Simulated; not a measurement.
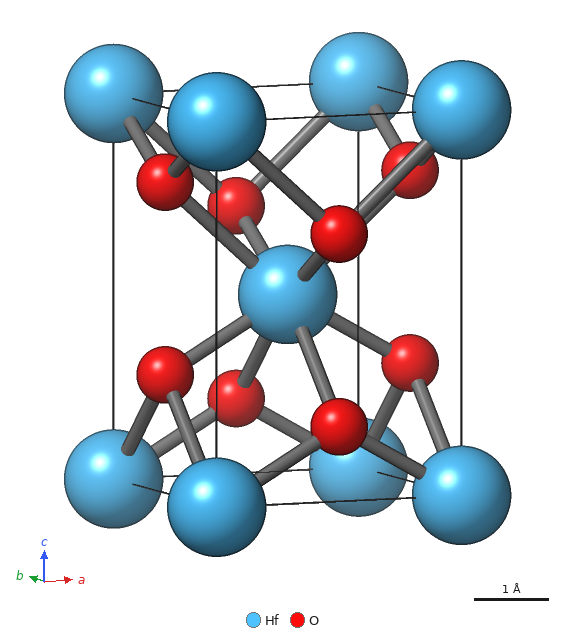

Drawn in the ball-and-stick manner and seen from a general direction. The wireframe shows the conventional unit cell.

Explain the picture.

Formula: HfO₂. Space group: P4_2/nmc (No. 137). Lattice: primitive tetragonal. Content of the cell: 2 Hf, 4 O (Z = 2). The neighbours of Hf are eight O in a distorted cubic arrangement at about 2.1 to 2.4 Å. Each O atom is coordinated by four Hf in a distorted tetrahedral arrangement at about 2.1 to 2.4 Å. Some metal-metal contacts may not be counted. The bonds build a three-dimensional framework.

Provenance: a structure listed in the Materials Project. Earlier steps of the study may have refined or changed the cell and positions. An electronic-structure calculation with the program was run on it.

Timing: a run of the PBE single point behind this (24 atoms in its input) took 4.2 s of wall time on 4 threads of Intel Xeon Platinum 8259CL (Skylake/Cascade Lake), with a peak memory of 1.1 GiB. The host was shared with other jobs. The program was a development build.
